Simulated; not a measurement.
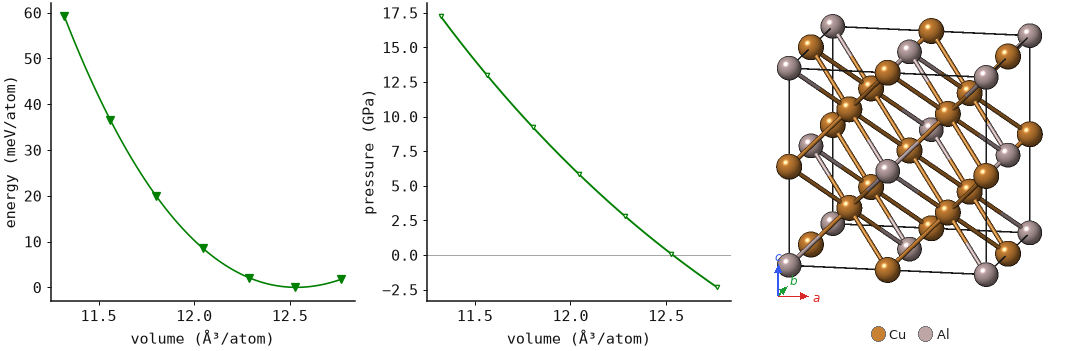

The plot gives the computed energy and pressure against volume for AlCu₃, space group Fm-3m (No. 225). The conventional cell is drawn beside the plot.

The given structure:
```
Cu Al
1.0
     0.00000    2.88801    2.88801
     2.88801    0.00000    2.88801
     2.88801    2.88801    0.00000
Cu Al
3 1
Cartesian
  4.3320 4.3320 4.3320
  1.4440 1.4440 1.4440
  2.8880 2.8880 2.8880
  0.0000 0.0000 0.0000
```

Calculation: plane-wave DFT, no spin polarisation; energies at scaled volumes of the given cell, shape and fractions fixed, counted from the fit's minimum, third-order Birch-Murnaghan fit. Level: PBE.

```tsv
setting	value
k mesh	8×8×8
occupations	Fermi–Dirac
smearing width	0.05 eV
potentials	built-in PAW
wave cutoff	420 eV
density cutoff	1680 eV
```

Question: How stiff is the solid, and where is its volume at rest?

Answer: A third-order Birch–Murnaghan fit gives V0 = 12.53 Å³/atom, B0 = 133 GPa and B′ = 4.7.

Question: What does the pressure do across the range?

Answer: It falls from 17.24 GPa at volume 11.32 Å³/atom to −2.34 GPa at 12.77 Å³/atom, and changes sign near 12.53 Å³/atom.

Run time: the PBE equation of state behind this (4 atoms in its input) needed 8.8 s of wall time on 2 threads of Arm Neoverse V2. The host was shared, and the program was a development build.
